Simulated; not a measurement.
Run report: GaN, single-point calculation (part 2 of 2)

GaN (16 atoms in the cell); DFT, PBE, plane waves, PAW, spin-polarised; cutoff 420 eV, 1×1×7 k-mesh, Gaussian smearing of 1 eV, collinear spins. The structure derives from a Materials Project entry. Some settings of this run were made unusual or wrong on purpose.

Geometry of the input (Å; fractional positions):
```
15.8000  0.0000  0.0000
0.0000  16.1000  0.0000
0.0000  0.0000  4.5784
Ga 0.3144  0.5000  0.0000
Ga 0.5747  0.5000  0.0000
N  0.3529  0.5759  0.2609
N  0.6471  0.5759  0.2391
Ga 0.5603  0.3600  0.5468
Ga 0.5603  0.6400  0.4532
N  0.3529  0.4241  0.7391
N  0.6471  0.4241  0.7609
Ga 0.4253  0.5000  0.5000
Ga 0.6856  0.5000  0.5000
N  0.5000  0.2825  0.7500
N  0.5000  0.5718  0.7500
Ga 0.4397  0.3600  -0.0468
Ga 0.4397  0.6400  0.0468
N  0.5000  0.4282  0.2500
N  0.5000  0.7175  0.2500
```

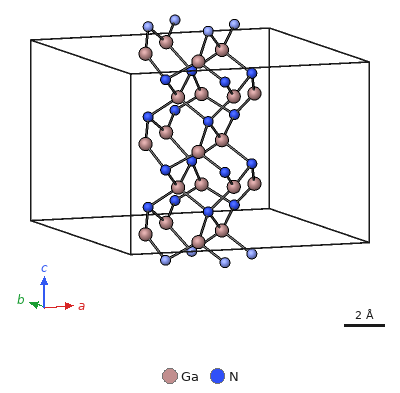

The structure as given in the input (ball-and-stick view of the 2 repeat of the cell, with the vacuum cut short, seen slightly off an axis; neighbours outside the cell are drawn fainter). An atom can appear more than once, as a periodic image.

## Output, continued
```
Entropy (-TS):   -1.571974 eV (-98.248 meV/atom)
Fermi energy:    -2.441856 eV
--- Per-component energies (eV) ---
  E_band       = -1949.705163
  E_kinetic    = 1938.746452
  E_local      = -86604.554859  (includes V_loc(G=0)·N_el)
  E_nonlocal   = 3781.038812
  E_hartree    = 41724.304975
  E_xc         = -1019.919480
  E_vxc        = -1056.573675  (∫ρ·V_xc dr)
  E_paw        = -16936.339834  (= ΣΔE_a)
  E_vpaw       = -3456.970927  (= ΣTr[D̂ρ^β])
  E_aug_tail   = -0.000179  (compensation charges beyond the density's cutoff)
  E_ewald      = 23789.189601
  E_smearing   = -1.571974  (= −TS)
  E_closure    = 0.000000  (closes the sum)
  Σ components = -33329.106486   (vs F -33329.106486, Δ=0.00e0)
--- Forces (eV/Å), atoms counted from 1 ---
  atom   1  Ga    -0.46462409     0.00000000     0.00000000
  atom   2  Ga     0.19380300    -0.00000000     0.00000000
  atom   3  N      0.34428661     0.12674525     0.08237209
  atom   4  N     -0.34428661     0.12674525    -0.08237209
  atom   5  Ga     0.39658067     0.27490193    -0.15843718
  atom   6  Ga     0.39658067    -0.27490193     0.15843718
  atom   7  N      0.34428661    -0.12674525    -0.08237209
  atom   8  N     -0.34428661    -0.12674525     0.08237209
  atom   9  Ga    -0.19380300     0.00000000     0.00000000
  atom  10  Ga     0.46462409    -0.00000000     0.00000000
  atom  11  N      0.00000000    -0.28225478     0.00000000
  atom  12  N     -0.00000000     0.16579492     0.00000000
  atom  13  Ga    -0.39658067     0.27490193     0.15843718
  atom  14  Ga    -0.39658067    -0.27490193    -0.15843718
  atom  15  N      0.00000000    -0.16579492     0.00000000
  atom  16  N     -0.00000000     0.28225478     0.00000000
  max |Σ_I F_I| component: 2.78e-17 eV/Å
--- Stress (GPa, compression-positive) ---
        0.207871      -0.000000      -0.000000
       -0.000000       0.072998       0.000000
       -0.000000       0.000000       0.221031
  P = ⅓ Tr σ = 0.1673 GPa (1.673 kbar)
--- Band table (eV; the first three rows and the last of 8) ---
  k-point 0 ↑: bands = ["-19.1622", "-19.0388", "-18.6870", "-18.6660", "-18.6045", "-18.5481", "-18.2676", "-18.2655", "-17.8000", "-17.7949", "-17.7698", "-17.7671", "-17.6757", "-17.6742", "-17.4808", "-17.4780", "-17.4474", "-17.3870", "-17.3328", "-17.3188", "-17.3083", "-17.2866", "-17.2703", "-17.2485", "-17.2330", "-17.1921", "-17.1857", "-17.1839", "-17.1732", "-17.1678", "-17.1540", "-17.1322", "-17.1182", "-17.1134", "-17.1001", "-17.0867", "-17.0723", "-17.0659", "-17.0528", "-17.0521", "-17.0193", "-16.3269", "-16.1535", "-15.5083", "-15.4169", "-15.2458", "-14.8805", "-14.7027", "-9.2175", "-8.6592", "-8.5870", "-8.5275", "-8.1978", "-7.7105", "-7.6986", "-7.0030", "-6.6313", "-6.3200", "-6.2347", "-6.0725", "-6.0008", "-5.8216", "-5.5470", "-5.4440", "-5.0254", "-4.4852", "-4.4210", "-4.4012", "-4.1593", "-4.0772", "-3.2025", "-2.9587", "-2.5530", "-1.5254", "-0.9761", "-0.9385", "-0.4109", "0.1309", "0.1867", "0.2969", "0.5674", "0.7165", "1.4550", "2.0253", "2.0605", "2.2256", "2.5486", "2.5982", "2.8092", "3.1300", "3.1622", "3.3260", "3.4631", "3.4844", "3.6159", "3.7355", "3.9539", "4.1396", "4.3022", "4.4169", "4.6455", "4.8176", "4.9668", "5.0014", "5.0490", "5.3254", "5.3494", "5.6091", "5.6434", "5.6781", "5.9683", "6.0679", "6.1046", "6.1336", "6.2437", "6.2509", "6.2657"]
  k-point 1 ↑: bands = ["-19.1324", "-19.0291", "-18.6918", "-18.6617", "-18.6057", "-18.5593", "-18.2694", "-18.2668", "-17.7986", "-17.7950", "-17.7679", "-17.7656", "-17.6766", "-17.6743", "-17.4806", "-17.4797", "-17.4460", "-17.3835", "-17.3398", "-17.3380", "-17.3023", "-17.2833", "-17.2814", "-17.2383", "-17.2315", "-17.2039", "-17.1872", "-17.1827", "-17.1709", "-17.1563", "-17.1310", "-17.1300", "-17.1259", "-17.1132", "-17.1026", "-17.0854", "-17.0821", "-17.0622", "-17.0520", "-17.0400", "-16.9993", "-16.2582", "-16.1034", "-15.5375", "-15.3834", "-15.3597", "-14.8942", "-14.7227", "-9.2758", "-8.8602", "-8.7372", "-8.5662", "-8.3161", "-8.0336", "-7.6968", "-6.7354", "-6.4996", "-6.4993", "-6.1831", "-6.0336", "-5.9142", "-5.8969", "-5.3955", "-5.2857", "-5.1251", "-4.4508", "-4.3136", "-4.3085", "-4.1217", "-4.1209", "-3.1605", "-3.0702", "-2.2118", "-1.5633", "-0.9295", "-0.8900", "-0.1511", "0.0815", "0.2928", "0.3256", "0.6345", "0.7278", "1.6147", "2.0524", "2.1228", "2.2517", "2.6441", "2.7148", "2.8931", "2.9901", "3.1696", "3.3323", "3.4272", "3.6479", "3.8483", "3.9969", "4.0296", "4.1920", "4.4212", "4.5291", "4.6876", "4.8709", "4.8846", "5.0766", "5.0913", "5.2868", "5.3441", "5.4614", "5.5639", "5.8026", "5.8670", "5.9131", "6.0890", "6.1048", "6.1664", "6.2291", "6.4366"]
  k-point 2 ↑: bands = ["-19.0619", "-19.0059", "-18.6996", "-18.6517", "-18.6096", "-18.5913", "-18.2729", "-18.2698", "-17.7956", "-17.7945", "-17.7637", "-17.7624", "-17.6789", "-17.6757", "-17.4816", "-17.4793", "-17.4399", "-17.3887", "-17.3655", "-17.3479", "-17.2968", "-17.2884", "-17.2688", "-17.2342", "-17.2258", "-17.2130", "-17.1889", "-17.1760", "-17.1613", "-17.1539", "-17.1506", "-17.1292", "-17.1189", "-17.1109", "-17.1107", "-17.0994", "-17.0803", "-17.0667", "-17.0533", "-17.0440", "-16.8288", "-16.0934", "-15.9506", "-15.6792", "-15.6043", "-15.3656", "-14.9141", "-14.7592", "-9.3867", "-9.2521", "-9.0421", "-8.6043", "-8.4522", "-8.4252", "-7.8161", "-6.8270", "-6.7206", "-6.5400", "-6.0682", "-5.7951", "-5.6489", "-5.5670", "-5.2740", "-5.1283", "-5.1144", "-4.4540", "-4.2327", "-4.1643", "-4.1249", "-4.0001", "-3.1498", "-3.1158", "-1.6744", "-1.5761", "-0.8560", "-0.7868", "0.0620", "0.2473", "0.4188", "0.4711", "0.9938", "1.0084", "1.9938", "2.0137", "2.2886", "2.3511", "2.9074", "2.9321", "3.0807", "3.1738", "3.3991", "3.3993", "3.5870", "3.9951", "3.9957", "4.3000", "4.3050", "4.4989", "4.5075", "4.6877", "4.8409", "4.9159", "4.9343", "5.0787", "5.1414", "5.3054", "5.3750", "5.4613", "5.4802", "5.5968", "5.6080", "5.7497", "5.8585", "5.9692", "6.1840", "6.1857", "6.2417"]
  k-point 3 ↓: bands = ["-19.0003", "-18.9865", "-18.6897", "-18.6551", "-18.6225", "-18.6170", "-18.2746", "-18.2732", "-17.7934", "-17.7934", "-17.7604", "-17.7600", "-17.6803", "-17.6785", "-17.4805", "-17.4788", "-17.4283", "-17.4114", "-17.3673", "-17.3608", "-17.2912", "-17.2880", "-17.2552", "-17.2436", "-17.2177", "-17.2136", "-17.1882", "-17.1804", "-17.1544", "-17.1452", "-17.1390", "-17.1385", "-17.1238", "-17.1235", "-17.1138", "-17.1080", "-17.0789", "-17.0752", "-17.0564", "-17.0547", "-16.5216", "-16.1218", "-15.8899", "-15.7230", "-15.7088", "-15.4789", "-14.8805", "-14.8120", "-9.4834", "-9.4745", "-9.1468", "-8.9647", "-8.5102", "-8.4931", "-7.7233", "-7.3631", "-6.7511", "-6.6166", "-5.7869", "-5.6484", "-5.5362", "-5.3893", "-5.1814", "-4.9662", "-4.9226", "-4.6291", "-4.1839", "-4.0971", "-4.0452", "-3.9760", "-3.1451", "-3.1176", "-1.4780", "-1.4111", "-0.8207", "-0.7619", "0.2144", "0.3063", "0.5969", "0.6488", "1.3613", "1.6175", "1.9360", "2.2848", "2.4498", "2.5429", "3.1311", "3.2791", "3.4047", "3.6070", "3.7985", "3.8064", "3.9911", "4.0079", "4.1926", "4.2594", "4.4398", "4.5184", "4.5738", "4.5868", "4.7560", "4.7856", "4.9450", "4.9660", "5.0395", "5.0549", "5.2538", "5.3026", "5.4422", "5.5824", "5.6101", "5.6338", "5.7413", "5.7731", "5.8334", "5.8732", "6.0348"]
```

## Outcome

| quantity | value |
| --- | --- |
| outcome | converged |
| electrons treated | 144 |
| free energy | −33329.1065 eV |
| Fermi energy | −2.442 eV |
| gap on the k-point mesh | 0.41 eV by band count, under the smearing |
| net moment of the cell | 0.00 μB |
| integrated absolute moment | 0.00 μB |
| largest force (length of the vector) | 0.508 eV/Å |
| wall time | 83 s (CPU time 5.2 min) |
| peak memory | 2.9 GiB |

## Diagnosis

A setting was made wrong on purpose: a smearing of electronvolts (`scf.occupations`). So wide a smearing fills empty bands and washes out gaps and moments. The program still converged; that alone doesn't make its numbers results for the intended system. Warnings of the run: starting moments were lost or changed.

Hardware used: 4 threads of Arm Neoverse V2. The host was shared with other jobs. The program was a development build.
